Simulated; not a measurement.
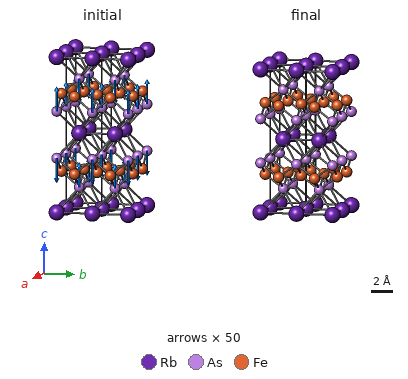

The structure of solid RbFe2As2 (set up in I4/mmm) before (left) and after (right) a relaxation, at one scale. The blue arrows give the displacements (the part carried along by the change of the cell is left out), magnified 50 times.

Style: ball-and-stick. Shown: the conventional cell (2 times the calculation's cell), repeated 2 × 2 × 1 with one cell outlined, slightly off an axis. Lengths and directions refer to the drawn axes.

The run lets cell and atoms move.

These are results of Kohn-Sham DFT of a periodic cell, LDA, built-in PAW, not measurements.

The input:
```yaml
crystal:
  lattice:
    - [-1.81905672, 1.81905672, 7.71132188]
    - [1.81905672, -1.81905672, 7.71132188]
    - [1.81905672, 1.81905672, -7.71132188]
  atoms:
    - { symbol: Rb, position: [0.0, 0.0, 0.0] }
    - { symbol: As, position: [0.65047479, 0.65047479, 0.0] }
    - { symbol: As, position: [0.34952521, 0.34952521, 0.0] }
    - { symbol: Fe, position: [0.25, 0.75, 0.5], spin: 3.0 }
    - { symbol: Fe, position: [0.75, 0.25, 0.5], spin: 3.0 }
hamiltonian:
  xc: lda
  pseudopotentials: { kind: paw }
magnetization:
  spin_polarized: true
kpoints:
  mp_grid: { grid: [7, 7, 7] }
scf:
  occupations: { method: fermi_dirac, width: 0.05 }
output:
  forces: true
  stress: true
  eigenvalues: true
relax:
  f_tol: 0.01
  max_steps: 40
  cell: { stress_tol: 0.05 }
```

Command:
```bash
dft run input.yaml --threads 2 --pin off --max-ram 5632MiB --backend cpu --events-out ev --progress --plain --runs-dir out
```

Q: What changed between the two?

A: Over 5 accepted moves (6 points after the start) the energy falls by 0.323 eV per cell of the calculation. The largest force component goes from 1.5 to 0.00052 eV/Å. Pressure: −7.52 GPa at the start and 0.00 GPa at the end. The SCF was repeated once at an unchanged geometry on a basis and grid sized afresh for the cell, which shifted the energy by 1.3 meV per cell of the calculation at most. The largest moves relative to the cell, 0.050 Å, are those of As atoms. Fe and Rb stay in place. Cell: a = b 3.638 → 3.658 Å (+0.5 %), c 15.423 → 14.209 Å (−7.9 %). Volume −6.9 %. Near-neighbour distances that change, for instance: As–Fe 2.380 → 2.282 Å, As–Rb 3.465 → 3.388 Å, Rb–Rb 3.638 → 3.658 Å, Fe–Fe 2.573 → 2.586 Å. Among the angles between lasting bonds that change: As–Fe–As 99.7° → 106.6°, As–Fe–As 114.6° → 110.9°. The space group stays I4/mmm (No. 139). Cost: 30 s on 2 threads of AMD EPYC 9R45 96-Core Processor (Zen 5), on a shared host, peak memory 0.64 GiB.
